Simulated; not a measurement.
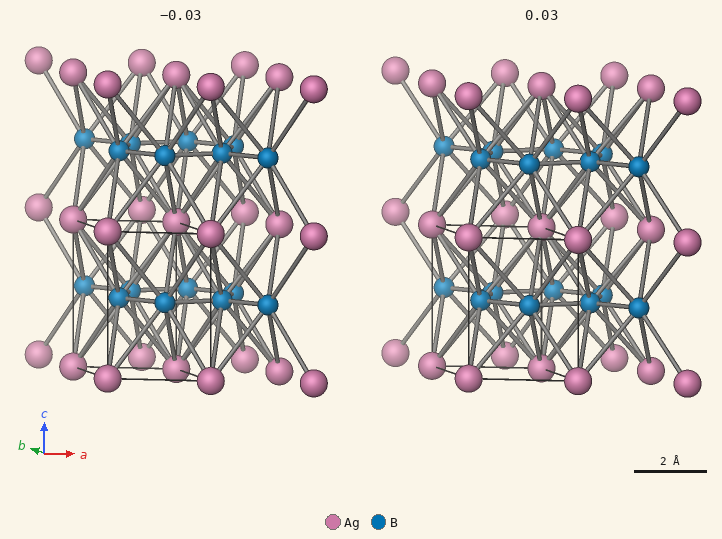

A crystal of AgB2 (set up in P6/mmm), under biaxial strain in the a–b plane (c relaxed, atoms fixed by symmetry), with energies (extrapolated to zero smearing) counted from the relaxed crystal, which is the row at zero. The picture shows the first and the last member. The picture is a ball-and-stick view of the cell of the calculation, repeated 2 × 2 × 2 with one cell outlined, seen slightly off an axis.

Computed with an electronic-structure code: DFT PBE, scalar-relativistic, plane waves, PAW. Set-up: plane-wave cutoff 420 eV; k-point mesh 18 × 18 × 10; occupations gaussian; smearing width 0.1 eV; no spin polarisation; force threshold 0.008 eV/Å.

| strain | energy (meV/atom) | a (Å) | c (Å) |
| --- | --- | --- | --- |
| −0.03 | 27.52 | 2.932 | 4.140 |
| −0.02 | 11.95 | 2.962 | 4.111 |
| −0.01 | 2.92 | 2.992 | 4.084 |
| 0.0 | 0.00 | 3.022 | 4.058 |
| 0.01 | ? | ? | ? |
| 0.02 | 10.46 | 3.083 | 4.003 |
| 0.03 | 23.04 | 3.113 | 3.976 |

Fill in the missing row.

Answer. A parabola through three neighbouring rows (0.0, 0.02, 0.03) gives, with Lagrange weights, (0.3333)(0.00) + (1.0000)(10.46) + (−0.3333)(23.04) = 2.78 meV/atom. The calculation gives 2.65 meV/atom (a = 3.053 Å, c = 4.030 Å). The estimate is 0.13 meV/atom too high. From the first member to the last: B–B 1.693 → 1.797 Å, Ag–B 2.674 → 2.680 Å.

The whole series:

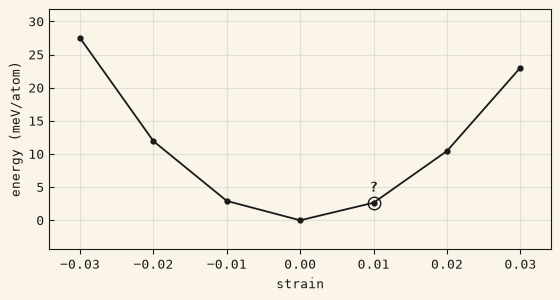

Wall time of the runs with 3 atoms in the input, where recorded: PBE single point, 7.2 s; PBE cell relaxation (6 runs), 6.4 to 9.3 s each. They ran on one thread (processor not recorded). The times give a sense of scale, and aren't a controlled comparison. The program was a development build.
